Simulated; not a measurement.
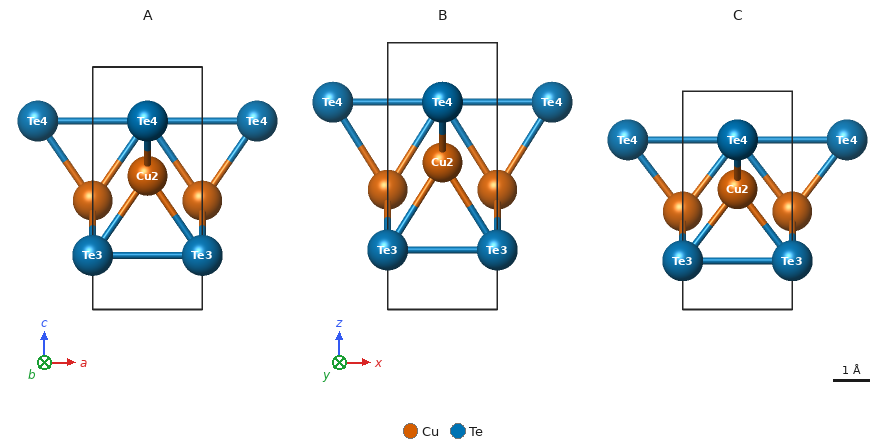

A scan of crystalline CuTe (Pmmn): the cell is strained along z alone, with the atoms kept at their fractional coordinates. x, y and z are the Cartesian axes of the input. A ball-and-stick model of the cell of the calculation, seen along the b axis.

These are results of DFT PBEsol, scalar-relativistic, plane waves, PAW, not measurements. (plane-wave cutoff 420 eV; k-point mesh 16 × 12 × 8; occupations gaussian; smearing width 0.15 eV; no spin polarisation). Energies (free energies at the smearing named) are counted from the cell as listed in its source, which wasn't relaxed.

> Rank the frames from lowest to highest energy.

Lowest first: A (the strain 0.00, 0.0 meV/atom), B (the strain 0.10, 44.6 meV/atom), C (the strain −0.10, 120.7 meV/atom). Over the whole scan: the lowest computed point lies at the strain 0.025 (−0.9 meV/atom). At the ends of the scan the energy is 120.7 meV/atom (−0.10) and 44.6 meV/atom (0.10). The unrelaxed reference is under a pressure of 1.3 GPa, which tilts the curve. The distortion keeps the space group Pmmn. At the strain −0.10 the cell of the drawing goes c 6.860 → 6.174 Å.

Limits of the set-up: without a dispersion correction the spacing of layers or molecules that only dispersion holds together is unreliable.

Run times: 9 of the runs behind this (PBEsol single point; inputs of 4 atoms) took 51 to 86 s of wall time each (median 59 s), on one thread of Arm Neoverse V2. Launch command: `dft run input.yaml --threads 1 --pin off --max-ram 2560MiB --backend cpu --events-out ev --progress --plain --runs-dir out`. The hosts were shared, and the program was a development build.
